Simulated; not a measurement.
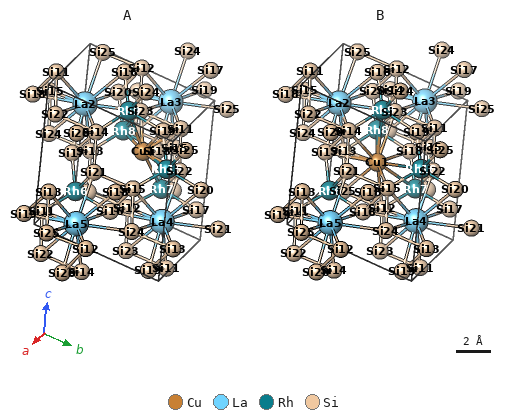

Two geometries of a defect cell of composition La4CuSi15Rh5, drawn at one scale. One is the start of a relaxation, the other its converged end. A ball-and-stick model of the cell of the calculation (origin shifted), seen slightly off an axis.

All numbers below come from DFT r2SCAN, scalar-relativistic, plane waves, PAW. (plane-wave cutoff 500 eV; k-point mesh 3 × 3 × 3; occupations gaussian; smearing width 0.05 eV; no spin polarisation; atoms relaxed in a fixed cell; force threshold 0.03 eV/Å; at most 40 steps)

Which of the two is the end point?

Structure A is the relaxed one. Atoms near the defect were shaken at random by about 0.05 Å in each direction, so part of the fall in energy undoes that. Over 9 accepted moves (10 points after the start) the energy falls by 1.335 eV per cell of the calculation. Largest force component: 1 eV/Å at the start, 0.016 eV/Å at the end. 1 step only repeated the SCF at the same geometry. The largest move is that of Cu1, 1.32 Å along [0 1 1]. Largest moves by element: Cu 1.32 Å, Si 0.20 Å, Rh 0.08 Å, La 0.08 Å. The cell doesn't change. Near-neighbour distances that change, for instance: Cu1–Si11 4.079 → 2.692 Å, Cu1–Si25 3.109 → 4.245 Å, Cu1–Si17 3.153 → 4.247 Å, Cu1–Si22 3.350 → 2.491 Å. Bond angles that change, for instance: Rh7–Cu1–Rh9 125.8° → 173.8°, Cu1–Rh9–Si14 61.0° → 84.5°, Cu1–Rh7–Si12 63.4° → 84.6°.

Limits of the set-up: the periodic images lie only 8.4 Å apart, so the values are limited by the cell's size.

The r2SCAN relaxation behind this (25 atoms in its input) took 6.6 min (wall time) on 8 threads of Arm Neoverse V2, with a peak memory of 3.9 GiB. The command was `dft run input.yaml --threads 8 --pin off --max-ram 14336MiB --backend cpu --events-out ev --progress --plain --runs-dir out`. The host was shared with other jobs. The program was a development build.
